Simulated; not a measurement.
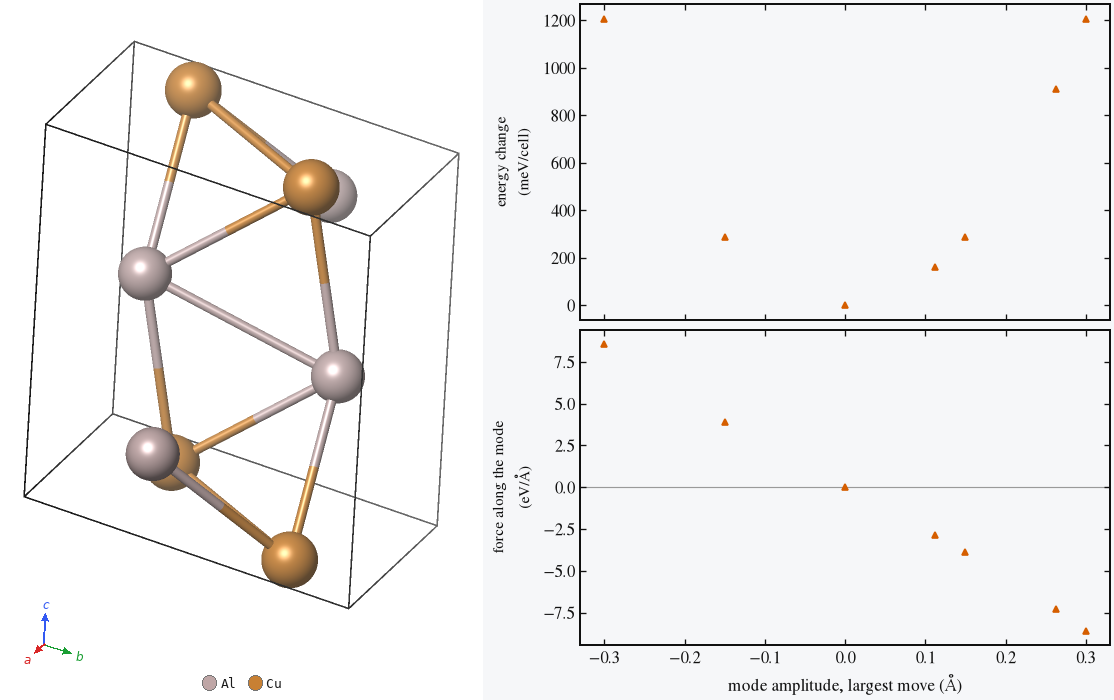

Plotted: energy change and force along the mode against mode amplitude for Al₂Cu, space group I4/mcm (No. 140). The cell is drawn beside the plot.

Structure:
```xyz
6
Lattice="-2.9966 2.9966 2.4139 2.9966 -2.9966 2.4139 2.9966 2.9966 -2.4139" Properties=species:S:1:pos:R:3 pbc="T T T"
Al    3.9514    0.9548    0.0000
Al    2.0417    0.9548    2.4139
Al   -0.9548    2.0417    2.4139
Al    0.9548    2.0417    0.0000
Cu    0.0000    0.0000    3.6209
Cu    0.0000    0.0000    1.2070
```

Displacement pattern for amplitude 1 (x, y, z for each atom, in the order of the cell):
```tsv
atom	x	y	z
Al1	-0.71	0.71	0.00
Al2	0.71	0.71	0.00
Al3	0.71	-0.71	0.00
Al4	-0.71	-0.71	0.00
Cu5	0.00	0.00	0.00
Cu6	0.00	0.00	0.00
```

Calculation: a normal mode of the cell frozen into a crystal at growing amplitude, by plane-wave density functional theory with PAW datasets, free energies less that of the undisturbed cell; scalar-relativistic. Level: PBEsol, no spin polarisation.

wave cutoff 420 eV; k mesh 12×12×12; occupations Gaussian; smearing width 0.15 eV; k shift (0, 0, 0) (mesh steps); start relaxed.

The points at mode amplitude −0.225, −0.075, 0.15 and 0.3 follow from computed ones by symmetry.

The points at mode amplitude −0.2250 Å, −0.0750 Å, 0.0375 Å, 0.0750 Å, 0.1875 Å and 0.2250 Å are left out of the plot. What values does the calculation give there?

```csv
"mode amplitude, largest move (Å)",energy change (meV/cell),force along the mode (eV/Å)
-0.2250,659.2,6.1
-0.0750,70.6,1.9
0.0375,17.6,-0.9
0.0750,70.6,-1.9
0.1875,452.3,-5.0
0.2250,659.2,-6.1
```

Run times: 9 of the runs behind this (PBEsol single point; inputs of 6 atoms) took 15 to 28 s of wall time each (median 21 s), on 2 threads of Arm Neoverse V1. Launch command: `dft run input.yaml --threads 2 --pin off --max-ram 5120MiB --backend cpu --events-out ev --progress --plain --runs-dir out`. The hosts were shared, so the times are rough. The program was a development build.
